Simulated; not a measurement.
Cs₂SnF₆

Space group P-3m1; the calculation finds a residual pressure of about 3 GPa at this fixed cell. The cell comes from a database of computed structures, not from a measurement.

Input file:

```
crystal:
  lattice:
    - [6.3044122586, 0.0, 0.0]
    - [-3.1522061293, 5.4597811719, 0.0]
    - [0.0, 0.0, 5.00400148]
  atoms:
    - { symbol: Cs, position: [0.66666667, 0.33333333, 0.69693414] }
    - { symbol: Cs, position: [0.33333333, 0.66666667, 0.30306586] }
    - { symbol: Sn, position: [0.0, 0.0, 0.0] }
    - { symbol: F, position: [0.84832566, 0.15167434, 0.2190292] }
    - { symbol: F, position: [0.84832566, 0.69665132, 0.2190292] }
    - { symbol: F, position: [0.30334868, 0.15167434, 0.2190292] }
    - { symbol: F, position: [0.15167434, 0.84832566, 0.7809708] }
    - { symbol: F, position: [0.15167434, 0.30334868, 0.7809708] }
    - { symbol: F, position: [0.69665132, 0.84832566, 0.7809708] }
basis:
  ecutwfc: 420
  fft_grid_basis: typed
kpoints:
  mp_grid: { grid: [6, 6, 6] }
hamiltonian:
  xc: pbe
  pseudopotentials: { kind: paw }
scf:
  occupations: { method: gaussian, width: 0.05 }
output:
  forces: true
  stress: true
  eigenvalues: true
  bader: true
  write_density: true
  volumetric_format: npy
  elf: true
```

Command:

```sh
dft run input.yaml --threads 1 --pin off --max-ram 3072MiB --backend cpu --events-out ev --progress --plain --runs-dir out
```

The picture shows the conventional cell (a = 6.30 Å, b = 6.30 Å, c = 5.00 Å, α = 90.00°, β = 90.00°, γ = 120.00°).

Level of theory: DFT PBE, scalar-relativistic, plane waves, PAW.

Q: How does the converged density differ from a superposition of free atoms?

A: F–Sn (1.99 Å): Δρ is about zero at the midpoint (close to a masked core, so read it with care).
- Cs–F (3.11 Å): Δρ is −0.008 e/Å³ at the midpoint, so little or no bond charge builds up halfway.
- Over the whole cell, outside the masked cores, the largest gain, 0.19 e/Å³, lies 0.7 Å from a fluorine nucleus and 1.3 Å from a tin one, and the largest loss lies at the edge of the masked core of Sn.
- In all about 0.23 e an atom is rearranged against the free atoms.
- Bader charges: Cs +0.93, Sn +2.69 and F −0.76 e.

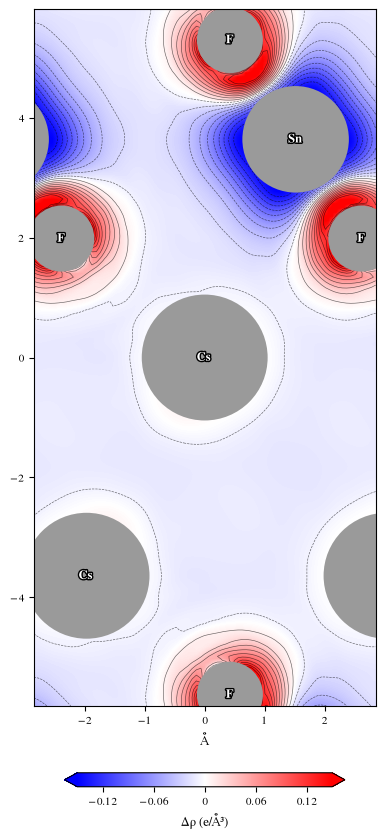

Computed deformation density: a map on the (110) plane of the conventional cell, with grey discs over the atomic cores.

Cores are masked to 1.0 Å (Cs), 0.9 Å (Sn) and 0.6 Å (F).

In a PAW calculation such maps are meaningful between the atoms, not at the nuclei.

Time and hardware: the run behind this (9 atoms in its input) took 82 s (wall time) on one thread of Arm Neoverse V1, with a peak memory of 0.52 GiB. The host was shared, so the time is rough. The program was a development build.
